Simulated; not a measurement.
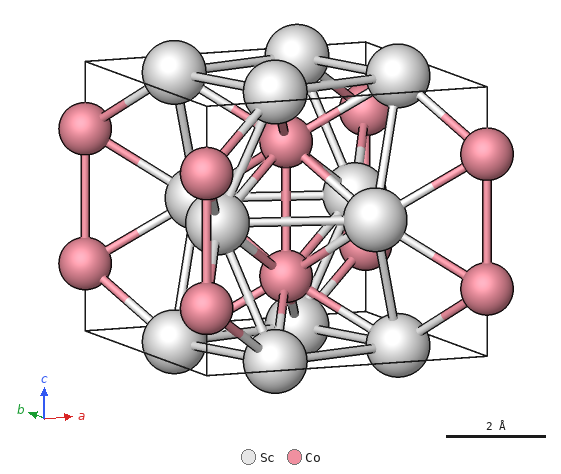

A ball-and-stick rendering, viewed slightly off an axis. Atoms at the boundary of the conventional unit cell (the box) are drawn once for each face, edge or corner they touch. Cell: a = 6.21 Å, b = 6.21 Å, c = 5.55 Å, α = 90.00°, β = 90.00°, γ = 90.00°.

Origin of the cell: a structure as deposited in the Crystallography Open Database. Earlier steps of the study, as a rule a relaxation of our own, may have changed the cell and positions, so they can lie some per cent off the listed ones. It went into a calculation with the program.

What is this?

Answer. The material is Sc2Co. Space group: I4/mcm (No. 140). Lattice: body-centred tetragonal. Counting shared atoms by their share gives 8 Sc, 4 Co, or 12 atoms. By contacts within bonding range, the coordination numbers are Sc 11 and Co 10.

All computed values are from DFT PBEsol, scalar-relativistic, plane waves, PAW. Settings: cutoff 420 eV, k-points about 0.19 Å⁻¹ apart, Gaussian smearing of 0.1 eV, no spin polarisation (a spin-restricted run, not always the ground state).

What is the band gap, if any?

Answer. No gap: in this calculation bands cross the Fermi level.

Predict the Bader charges.

Answer. Sc +0.99 e; Co -1.99 e.

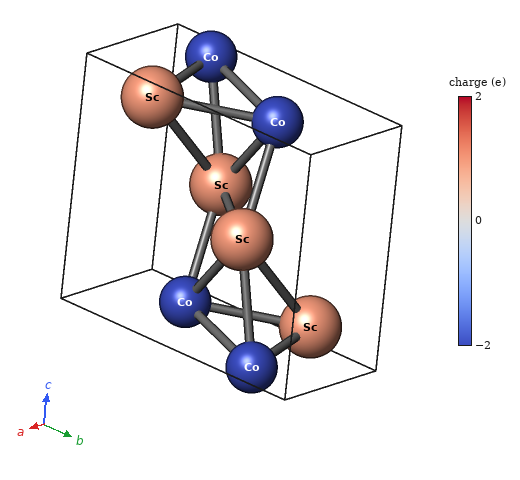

The atoms coloured by those charges. The run's cell of 6 atoms is drawn, so axes and origin can differ from the first picture.

Do the forces and the stress vanish for this geometry?

Answer. Yes. All forces vanish to within 0.01 eV/Å. The pressure is 0.0 GPa, close to zero.

Time and hardware: the PBEsol single point behind this (6 atoms in its input) needed 1.9 min on one thread of Arm Neoverse V1, with a peak memory of 0.76 GiB. Command: `dft run input.yaml --threads 1 --pin off --max-ram 2560MiB --backend cpu --events-out ev --progress --plain --runs-dir out`. The host was shared with other jobs. The program was a development build.
